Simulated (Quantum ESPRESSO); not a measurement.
# Te2W (Pmn2_1) in Quantum ESPRESSO: band structure with PBE

Aim: the band structure of Te2W with PBE.

Program: Quantum ESPRESSO 7.5. These are calculated values, not measurements. Logs are shortened: lines on timing, memory, paths and dates and some standing lists are left out, and cuts for length are marked.

### Step 1. The structure

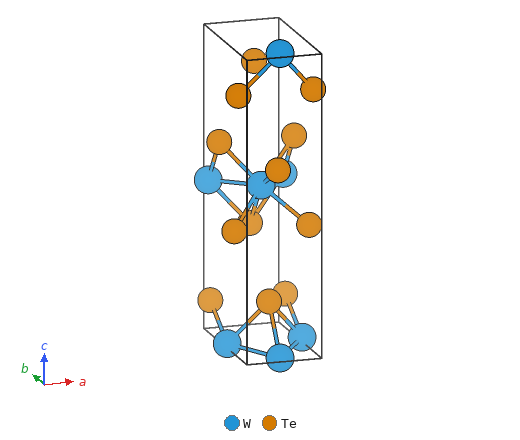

The structure, seen slightly off an axis (tungsten blue, tellurium orange).

### Step 2. Band structure, PBE

pw.in reads:

```
&CONTROL
  calculation = 'scf'
  prefix = 'pwscf'
  outdir = './tmp'
  pseudo_dir = './pseudo'
  tprnfor = .true.
  tstress = .true.
  disk_io = 'low'
/
&SYSTEM
  ibrav = 0
  nat = 12
  ntyp = 2
  ecutwfc = 55
  ecutrho = 440
  nbnd = 67
  occupations = 'smearing'
  smearing = 'fd'
  degauss = 0.00367493
/
&ELECTRONS
  conv_thr = 2.4d-09
  electron_maxstep = 120
  mixing_beta = 0.5
/
ATOMIC_SPECIES
W    183.8400 W_pbe_v1.2.uspp.F.UPF
Te   127.6000 Te_pbe_v1.uspp.F.UPF
CELL_PARAMETERS angstrom
   3.4960000000    0.0000000000    0.0000000000
   0.0000000000    6.2820000000    0.0000000000
   0.0000000000    0.0000000000   14.0700000000
ATOMIC_POSITIONS angstrom
W      0.0000000000    5.6569410000    7.0350000000
W      1.7480000000    0.6250590000    0.0000000000
W      1.7480000000    3.4010748000    7.2446430000
W      0.0000000000    2.8809252000    0.2096430000
Te     1.7480000000    5.0268564000    5.0652000000
Te     0.0000000000    1.2551436000   12.1002000000
Te     0.0000000000    5.3503794000    1.5575490000
Te     1.7480000000    0.9316206000    8.5925490000
Te     1.7480000000    2.2357638000    2.1822570000
Te     0.0000000000    4.0462362000    9.2172570000
Te     0.0000000000    1.8475362000    5.6772450000
Te     1.7480000000    4.4344638000   12.7122450000
K_POINTS automatic
8 5 2 0 0 0
```

bands.in reads:

```
&CONTROL
  calculation = 'bands'
  prefix = 'pwscf'
  outdir = './tmp'
  pseudo_dir = './pseudo'
  disk_io = 'low'
  verbosity = 'high'
/
&SYSTEM
  ibrav = 0
  nat = 12
  ntyp = 2
  ecutwfc = 55
  ecutrho = 440
  nbnd = 67
  occupations = 'smearing'
  smearing = 'fd'
  degauss = 0.00367493
/
&ELECTRONS
  conv_thr = 1d-08
  electron_maxstep = 120
  mixing_beta = 0.5
  diago_full_acc = .true.
/
ATOMIC_SPECIES
W    183.8400 W_pbe_v1.2.uspp.F.UPF
Te   127.6000 Te_pbe_v1.uspp.F.UPF
CELL_PARAMETERS angstrom
   3.4960000000    0.0000000000    0.0000000000
   0.0000000000    6.2820000000    0.0000000000
   0.0000000000    0.0000000000   14.0700000000
ATOMIC_POSITIONS angstrom
W      0.0000000000    5.6569410000    7.0350000000
W      1.7480000000    0.6250590000    0.0000000000
W      1.7480000000    3.4010748000    7.2446430000
W      0.0000000000    2.8809252000    0.2096430000
Te     1.7480000000    5.0268564000    5.0652000000
Te     0.0000000000    1.2551436000   12.1002000000
Te     0.0000000000    5.3503794000    1.5575490000
Te     1.7480000000    0.9316206000    8.5925490000
Te     1.7480000000    2.2357638000    2.1822570000
Te     0.0000000000    4.0462362000    9.2172570000
Te     0.0000000000    1.8475362000    5.6772450000
Te     1.7480000000    4.4344638000   12.7122450000
K_POINTS crystal
60
 0.0000000000  0.0000000000  0.0000000000 1
 0.0714285714  0.0000000000  0.0000000000 1
 0.1428571429  0.0000000000  0.0000000000 1
 0.2142857143  0.0000000000  0.0000000000 1
 0.2857142857  0.0000000000  0.0000000000 1
 0.3571428571  0.0000000000  0.0000000000 1
 0.4285714286  0.0000000000  0.0000000000 1
 0.5000000000  0.0000000000  0.0000000000 1
 0.5000000000  0.1250000000  0.0000000000 1
 0.5000000000  0.2500000000  0.0000000000 1
 0.5000000000  0.3750000000  0.0000000000 1
 0.5000000000  0.5000000000  0.0000000000 1
 0.4375000000  0.5000000000  0.0000000000 1
 0.3750000000  0.5000000000  0.0000000000 1
 0.3125000000  0.5000000000  0.0000000000 1
 0.2500000000  0.5000000000  0.0000000000 1
 0.1875000000  0.5000000000  0.0000000000 1
 0.1250000000  0.5000000000  0.0000000000 1
 0.0625000000  0.5000000000  0.0000000000 1
 0.0000000000  0.5000000000  0.0000000000 1
 0.0000000000  0.3750000000  0.0000000000 1
 0.0000000000  0.2500000000  0.0000000000 1
 0.0000000000  0.1250000000  0.0000000000 1
 0.0000000000  0.0000000000  0.0000000000 1
 0.0000000000  0.0000000000  0.5000000000 1
 0.0625000000  0.0000000000  0.5000000000 1
 0.1250000000  0.0000000000  0.5000000000 1
 0.1875000000  0.0000000000  0.5000000000 1
 0.2500000000  0.0000000000  0.5000000000 1
 0.3125000000  0.0000000000  0.5000000000 1
 0.3750000000  0.0000000000  0.5000000000 1
 0.4375000000  0.0000000000  0.5000000000 1
 0.5000000000  0.0000000000  0.5000000000 1
 0.5000000000  0.1250000000  0.5000000000 1
 0.5000000000  0.2500000000  0.5000000000 1
 0.5000000000  0.3750000000  0.5000000000 1
 0.5000000000  0.5000000000  0.5000000000 1
 0.4444444444  0.5000000000  0.5000000000 1
 0.3888888889  0.5000000000  0.5000000000 1
 0.3333333333  0.5000000000  0.5000000000 1
 0.2777777778  0.5000000000  0.5000000000 1
 0.2222222222  0.5000000000  0.5000000000 1
 0.1666666667  0.5000000000  0.5000000000 1
 0.1111111111  0.5000000000  0.5000000000 1
 0.0555555556  0.5000000000  0.5000000000 1
 0.0000000000  0.5000000000  0.5000000000 1
 0.0000000000  0.4000000000  0.5000000000 1
 0.0000000000  0.3000000000  0.5000000000 1
 0.0000000000  0.2000000000  0.5000000000 1
 0.0000000000  0.1000000000  0.5000000000 1
 0.0000000000  0.0000000000  0.5000000000 1
 0.0000000000  0.5000000000  0.0000000000 1
 0.0000000000  0.5000000000  0.2500000000 1
 0.0000000000  0.5000000000  0.5000000000 1
 0.5000000000  0.0000000000  0.5000000000 1
 0.5000000000  0.0000000000  0.2500000000 1
 0.5000000000  0.0000000000  0.0000000000 1
 0.5000000000  0.5000000000  0.0000000000 1
 0.5000000000  0.5000000000  0.2500000000 1
 0.5000000000  0.5000000000  0.5000000000 1
```

Potentials or basis: SSSP 1.3 efficiency PBE.

Started as:

```console
> OMP_NUM_THREADS=1 mpirun -n 2 pw.x -nk 2 -in pw.in > pw.out
> OMP_NUM_THREADS=1 mpirun -n 2 pw.x -nk 2 -in bands.in > bands.out
```

pw.out:

```text
This program is part of the open-source Quantum ESPRESSO suite
     for quantum simulation of materials; please cite
[... 6 lines left out ...]
     using ibrav=0 with symmetry is DISCOURAGED, use correct ibrav instead

     K-points division:     npool     =       2
     Subspace diagonalization in iterative solution of the eigenvalue problem:
     a serial algorithm will be used

     G-vector sticks info
     --------------------
     sticks:   dense  smooth     PW     G-vecs:    dense   smooth      PW
     Sum        2751    1371    403               324907   114899   17729

     Using Slab Decomposition

     bravais-lattice index     =            0
     lattice parameter (alat)  =       6.6065  a.u.
     unit-cell volume          =    2085.2592 (a.u.)^3
     number of atoms/cell      =           12
     number of atomic types    =            2
     number of electrons       =       104.00
     number of Kohn-Sham states=           67
     kinetic-energy cutoff     =      55.0000  Ry
     charge density cutoff     =     440.0000  Ry
     scf convergence threshold =      2.4E-09
     mixing beta               =       0.5000
     number of iterations used =            8  plain     mixing
     Exchange-correlation= SLA  PW   PBE  PBE
                           (   1   4   3   4   0   0   0)

     celldm(1)=   6.606483  celldm(2)=   0.000000  celldm(3)=   0.000000
     celldm(4)=   0.000000  celldm(5)=   0.000000  celldm(6)=   0.000000

     crystal axes: (cart. coord. in units of alat)
               a(1) = (   1.000000   0.000000   0.000000 )
               a(2) = (   0.000000   1.796911   0.000000 )
               a(3) = (   0.000000   0.000000   4.024600 )

     reciprocal axes: (cart. coord. in units 2 pi/alat)
               b(1) = (  1.000000  0.000000  0.000000 )
               b(2) = (  0.000000  0.556511  0.000000 )
               b(3) = (  0.000000  0.000000  0.248472 )

     PseudoPot. # 1 for W  read from file:
     W_pbe_v1.2.uspp.F.UPF
     Pseudo is Ultrasoft + core correction, Zval = 14.0
     Generated by new atomic code, or converted to UPF format
     Using radial grid of  923 points,  8 beta functions with:
                l(1) =   0
                l(2) =   0
                l(3) =   0
                l(4) =   1
                l(5) =   1
                l(6) =   2
                l(7) =   2
                l(8) =   3
     Q(r) pseudized with  6 coefficients,  rinner =    1.350   1.350   1.350
                                                       1.350   1.350   1.350
                                                       1.350

     PseudoPot. # 2 for Te read from file:
     Te_pbe_v1.uspp.F.UPF
     Pseudo is Ultrasoft + core correction, Zval =  6.0
     Generated by new atomic code, or converted to UPF format
     Using radial grid of  891 points,  5 beta functions with:
                l(1) =   0
                l(2) =   0
                l(3) =   1
                l(4) =   1
                l(5) =   2
     Q(r) pseudized with  6 coefficients,  rinner =    1.800   1.800   1.800
                                                       1.800   1.800

     atomic species   valence    mass     pseudopotential
     W                14.00   183.84000     W ( 1.00)
     Te                6.00   127.60000     Te( 1.00)

      4 Sym. Ops. (no inversion) found ( 2 have fractional translation)

   Cartesian axes

     site n.     atom                  positions (alat units)
         1        W      tau(   1) = (   0.0000000   1.6181181   2.0122998  )
         2        W      tau(   2) = (   0.5000000   0.1787926   0.0000000  )
         3        W      tau(   3) = (   0.5000000   0.9728475   2.0722663  )
         4        W      tau(   4) = (   0.0000000   0.8240633   0.0599665  )
         5        Te     tau(   5) = (   0.5000000   1.4378880   1.4488558  )
         6        Te     tau(   6) = (   0.0000000   0.3590228   3.4611556  )
         7        Te     tau(   7) = (   0.0000000   1.5304289   0.4455232  )
         8        Te     tau(   8) = (   0.5000000   0.2664819   2.4578229  )
         9        Te     tau(   9) = (   0.5000000   0.6395205   0.6242154  )
        10        Te     tau(  10) = (   0.0000000   1.1573902   2.6365152  )
        11        Te     tau(  11) = (   0.0000000   0.5284715   1.6239259  )
        12        Te     tau(  12) = (   0.5000000   1.2684393   3.6362257  )

     number of k points=    30  Fermi-Dirac smearing, width (Ry)=  0.0037
                       cart. coord. in units 2pi/alat
        k(    1) = (   0.0000000   0.0000000   0.0000000), wk =   0.0250000
        k(    2) = (   0.0000000   0.0000000  -0.1242360), wk =   0.0250000
        k(    3) = (   0.0000000   0.1113021   0.0000000), wk =   0.0500000
        k(    4) = (   0.0000000   0.1113021  -0.1242360), wk =   0.0500000
        k(    5) = (   0.0000000   0.2226043   0.0000000), wk =   0.0500000
        k(    6) = (   0.0000000   0.2226043  -0.1242360), wk =   0.0500000
[... 22 lines left out ...]
        k(   29) = (  -0.5000000   0.2226043   0.0000000), wk =   0.0500000
        k(   30) = (  -0.5000000   0.2226043  -0.1242360), wk =   0.0500000

     Dense  grid:   324907 G-vectors     FFT dimensions: (  48,  80, 180)

     Smooth grid:   114899 G-vectors     FFT dimensions: (  32,  60, 128)

     Initial potential from superposition of free atoms

     starting charge     103.5969, renormalised to     104.0000

     negative rho (up, down):  2.567E-01 0.000E+00
     Starting wfcs are   84 randomized atomic wfcs

     Self-consistent Calculation

     iteration #  1     ecut=    55.00 Ry     beta= 0.50
     Davidson diagonalization with overlap
     ethr =  1.00E-02,  avg # of iterations =  2.0

     Threshold (ethr) on eigenvalues was too large:
     Diagonalizing with lowered threshold

     Davidson diagonalization with overlap
     ethr =  8.56E-04,  avg # of iterations =  1.0

     negative rho (up, down):  2.678E-01 0.000E+00

     total energy              =    -848.18148459 Ry
     estimated scf accuracy    <       0.92650553 Ry

     iteration #  2     ecut=    55.00 Ry     beta= 0.50
     Davidson diagonalization with overlap
     ethr =  8.91E-04,  avg # of iterations =  3.2

     negative rho (up, down):  2.675E-01 0.000E+00

     total energy              =    -848.05915619 Ry
     estimated scf accuracy    <       4.59167447 Ry

     iteration #  3     ecut=    55.00 Ry     beta= 0.50
     Davidson diagonalization with overlap
     ethr =  8.91E-04,  avg # of iterations =  2.3
[... 78 lines left out ...]
     iteration # 12     ecut=    55.00 Ry     beta= 0.50
     Davidson diagonalization with overlap
     ethr =  8.39E-11,  avg # of iterations =  4.2

     negative rho (up, down):  2.765E-01 0.000E+00

     total energy              =    -848.60683892 Ry
     estimated scf accuracy    <       0.00000013 Ry

     iteration # 13     ecut=    55.00 Ry     beta= 0.50
     Davidson diagonalization with overlap
     ethr =  8.39E-11,  avg # of iterations =  2.1

     negative rho (up, down):  2.765E-01 0.000E+00

     End of self-consistent calculation

          k = 0.0000 0.0000 0.0000 ( 14301 PWs)   bands (ev):

   -63.9697 -63.9697 -63.9358 -63.9358 -28.3233 -28.3233 -28.2900 -28.2900
   -28.2359 -28.2359 -28.1109 -28.1109 -28.1094 -28.1094 -27.9195 -27.9195
    -3.2173  -2.9762  -2.1298  -1.7124  -1.1455  -0.9678  -0.9427  -0.7532
     3.8672   3.9416   4.1452   4.9525   5.1175   5.4169   5.8176   5.9029
     6.6100   7.5102   7.5610   7.5861   7.6688   7.6887   7.8043   8.1774
     8.4470   8.4540   8.7835   9.0147   9.2486   9.4676   9.6300   9.7770
     9.9232  10.1506  10.1535  10.2499  11.1163  11.2513  11.3538  11.4214
    11.4928  12.2315  12.2935  12.6138  12.7180  12.8741  13.3625  13.4394
    13.5882  13.8413  13.8910

          k = 0.0000 0.0000-0.1242 ( 14326 PWs)   bands (ev):

   -63.9697 -63.9697 -63.9358 -63.9358 -28.3233 -28.3233 -28.2900 -28.2900
   -28.2359 -28.2359 -28.1110 -28.1110 -28.1094 -28.1094 -27.9195 -27.9195
    -3.1156  -3.1156  -1.9014  -1.9014  -1.1105  -1.1105  -0.7972  -0.7972
     4.0124   4.0124   4.3365   4.3365   5.2090   5.2090   5.9818   5.9818
     7.1724   7.1724   7.5467   7.5467   7.6787   7.6787   7.9262   7.9262
     8.4781   8.4781   8.8206   8.8206   9.4801   9.4801   9.5548   9.5548
    10.1488  10.1488  10.1913  10.1913  11.1508  11.1508  11.4232  11.4232
    11.8586  11.8586  12.3912  12.3912  12.6579  12.6579  13.6770  13.6782
    13.7740  13.8167  13.8279
[... 325 lines left out ...]
          k =-0.5000 0.2226-0.1242 ( 14396 PWs)   bands (ev):

   -63.9513 -63.9513 -63.9500 -63.9500 -28.3841 -28.3841 -28.3787 -28.3787
   -28.1886 -28.1886 -28.1856 -28.1856 -27.9882 -27.9882 -27.9876 -27.9876
    -1.0180  -1.0180  -0.9379  -0.9379  -0.5356  -0.5356  -0.5185  -0.5185
     3.9297   3.9297   3.9723   3.9723   5.1994   5.1994   5.2390   5.2390
     6.3960   6.3960   6.6185   6.6185   7.3026   7.3026   7.5800   7.5800
     7.7263   7.7263   7.9566   7.9566   8.3182   8.3182   8.3710   8.3710
     9.0501   9.0501   9.1270   9.1270  11.5642  11.5642  11.6802  11.6802
    12.0319  12.0319  12.2053  12.2053  12.4733  12.4733  12.8184  12.8184
    13.6786  13.6787  14.0867

     the Fermi energy is    10.2734 ev

!    total energy              =    -848.60683894 Ry
     estimated scf accuracy    <          1.2E-09 Ry
     smearing contrib. (-TS)   =      -0.00138687 Ry
     internal energy E=F+TS    =    -848.60545207 Ry

     The total energy is F=E-TS. E is the sum of the following terms:
     one-electron contribution =    -397.97725070 Ry
     hartree contribution      =     237.09348335 Ry
     xc contribution           =    -280.85863269 Ry
     ewald contribution        =    -406.86305202 Ry

     convergence has been achieved in  13 iterations

     negative rho (up, down):  2.765E-01 0.000E+00

     Forces acting on atoms (cartesian axes, Ry/au):

     atom    1 type  1   force =    -0.00000000   -0.00368715   -0.00067297
     atom    2 type  1   force =     0.00000000    0.00368715   -0.00067297
     atom    3 type  1   force =     0.00000000    0.00525099    0.00013358
     atom    4 type  1   force =    -0.00000000   -0.00525099    0.00013358
     atom    5 type  2   force =     0.00000000    0.00204026   -0.01708700
     atom    6 type  2   force =     0.00000000   -0.00204026   -0.01708700
     atom    7 type  2   force =     0.00000000    0.00032414    0.00651785
     atom    8 type  2   force =     0.00000000   -0.00032414    0.00651785
     atom    9 type  2   force =     0.00000000    0.00288524    0.01581154
     atom   10 type  2   force =     0.00000000   -0.00288524    0.01581154
     atom   11 type  2   force =     0.00000000   -0.00032230   -0.00470299
     atom   12 type  2   force =     0.00000000    0.00032230   -0.00470299

     Total force =     0.036357     Total SCF correction =     0.000084

     Computing stress (Cartesian axis) and pressure

     negative rho (up, down):  2.765E-01 0.000E+00
          total   stress  (Ry/bohr**3)                   (kbar)     P=       33.88
   0.00020766   0.00000000   0.00000000           30.55        0.00        0.00
   0.00000000   0.00021327   0.00000000            0.00       31.37        0.00
   0.00000000   0.00000000   0.00027010            0.00        0.00       39.73

=------------------------------------------------------------------------------=
   JOB DONE.
=------------------------------------------------------------------------------=
```

Wall time 21 min (2 MPI ranks of Arm Neoverse V2, shared host); peak memory 2.8 GiB.

Results:

```yaml
Free_energy: -11545.8842 eV
Pressure: 3.4 GPa
Largest_force: 0.442 eV/Å
Band_gap_on_the_k_mesh: none (metal or under the smearing width)
```

Forces on the atoms (eV/Å):
```
W    0.000 -0.095 -0.017
W    0.000  0.095 -0.017
W    0.000  0.135  0.003
W    0.000 -0.135  0.003
Te   0.000  0.052 -0.439
Te   0.000 -0.052 -0.439
Te   0.000  0.008  0.168
Te   0.000 -0.008  0.168
Te   0.000  0.074  0.407
Te   0.000 -0.074  0.407
Te   0.000 -0.008 -0.121
Te   0.000  0.008 -0.121
```

Stress tensor (GPa, compression positive):
```
3.05 0.00 0.00
0.00 3.14 0.00
0.00 0.00 3.97
```

Levels at the corners of the path, in eV from the Fermi level:
| point | band 48 | band 49 | band 50 | band 51 | band 52 | band 53 | band 54 | band 55 | band 56 | band 57 |
| --- | --- | --- | --- | --- | --- | --- | --- | --- | --- | --- |
| Γ | -0.50 | -0.35 | -0.12 | -0.12 | -0.02 | 0.84 | 0.98 | 1.08 | 1.15 | 1.22 |
| X | -1.71 | -1.65 | -1.65 | -1.61 | -1.61 | 1.34 | 1.34 | 1.52 | 1.52 | 1.61 |
| S | -1.88 | -1.13 | -1.13 | -1.09 | -1.09 | 1.34 | 1.34 | 1.36 | 1.36 | 1.93 |
| Y | -0.92 | -0.86 | -0.86 | -0.73 | -0.65 | 0.24 | 0.28 | 0.68 | 0.74 | 1.58 |
| Γ | -0.50 | -0.35 | -0.12 | -0.12 | -0.02 | 0.84 | 0.98 | 1.08 | 1.15 | 1.22 |
| Z | -0.72 | -0.12 | -0.12 | -0.08 | -0.08 | 0.88 | 0.88 | 1.15 | 1.15 | 1.59 |
| U | -1.82 | -1.65 | -1.65 | -1.54 | -1.54 | 1.27 | 1.27 | 1.49 | 1.49 | 1.64 |
| R | -1.86 | -1.14 | -1.14 | -1.08 | -1.08 | 1.30 | 1.30 | 1.38 | 1.38 | 1.83 |
| T | -0.92 | -0.86 | -0.86 | -0.55 | -0.55 | 0.28 | 0.28 | 0.70 | 0.70 | 1.47 |
| Z | -0.72 | -0.12 | -0.12 | -0.08 | -0.08 | 0.88 | 0.88 | 1.15 | 1.15 | 1.59 |
| Y | -0.92 | -0.86 | -0.86 | -0.73 | -0.65 | 0.24 | 0.28 | 0.68 | 0.74 | 1.58 |
| T | -0.92 | -0.86 | -0.86 | -0.55 | -0.55 | 0.28 | 0.28 | 0.70 | 0.70 | 1.47 |
| U | -1.82 | -1.65 | -1.65 | -1.54 | -1.54 | 1.27 | 1.27 | 1.49 | 1.49 | 1.64 |
| X | -1.71 | -1.65 | -1.65 | -1.61 | -1.61 | 1.34 | 1.34 | 1.52 | 1.52 | 1.61 |
| S | -1.88 | -1.13 | -1.13 | -1.09 | -1.09 | 1.34 | 1.34 | 1.36 | 1.36 | 1.93 |
| R | -1.86 | -1.14 | -1.14 | -1.08 | -1.08 | 1.30 | 1.30 | 1.38 | 1.38 | 1.83 |

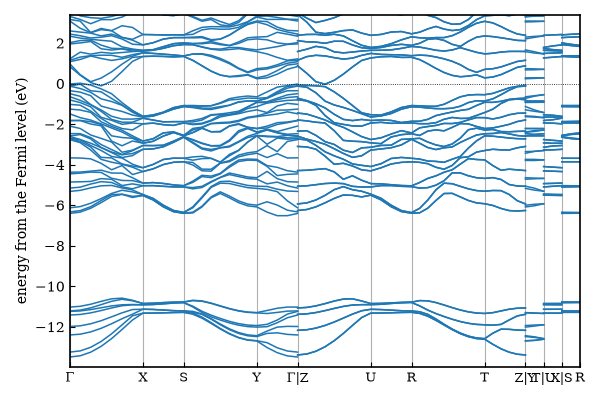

Bands along the path. Deeper bands lie below the picture.

Caveat: spin-orbit coupling is left out, which moves the levels of the heavy elements; this functional lacks dispersion, which binds the layers, so pressure and spacing across them come out too large.
